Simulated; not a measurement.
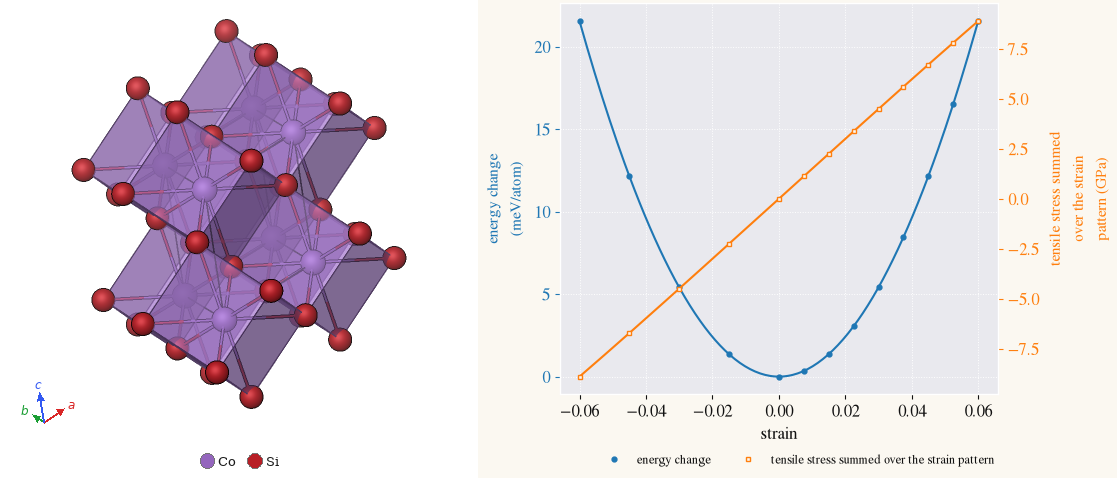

Plotted: energy change and tensile stress summed over the strain pattern against strain for CoSi₂, space group Fm-3m (No. 225). The cell is drawn beside the plot.

The given structure:
```
CELL_PARAMETERS angstrom
0.00000 2.67994 2.67994
2.67994 0.00000 2.67994
2.67994 2.67994 0.00000
ATOMIC_POSITIONS crystal
Co 0.00000 0.00000 0.00000
Si 0.25000 0.25000 0.25000
Si 0.75000 0.75000 0.75000
```

Computed with an electronic-structure code: homogeneous strain of a crystal along one Voigt pattern with engineering shear, fractional coordinates fixed, by plane-wave density functional theory with PAW datasets, free energies less that of the undisturbed cell; scalar-relativistic. Level: PBE, no spin polarisation.

```tsv
setting	value
wave cutoff	420 eV
k mesh	16×16×16
occupations	Gaussian
smearing width	0.15 eV
k shift	(0, 0, 0) (mesh steps)
start	relaxed
strain pattern	(0, 0, 0, 1, 0, 0) (xx yy zz yz xz xy with engineering shear)
```

The points at strain −0.045, −0.015, 0.03 and 0.06 follow from computed ones by symmetry.

### Does the undistorted structure sit at the bottom of the curve?

Yes: the energy rises on both sides of the starting structure, which is therefore a minimum along this path.

### Read off the course of the tensile stress summed over the strain pattern.

It rises from −8.9 GPa at strain −0.0600 to 8.9 GPa at 0.0600, and changes sign near 0.000.

Limits of the calculation: no spin polarisation, a magnetic state may lie lower.

Timing: 9 of the runs behind this (PBE single point; inputs of 3 atoms) took 5.2 to 21 s of wall time each (median 16 s), on one thread of AMD EPYC 7R43 (Zen 3). Launch command: `dft run input.yaml --threads 1 --pin off --max-ram 2560MiB --backend cpu --events-out ev --progress --plain --runs-dir out`. The hosts were shared, and the program was a development build.
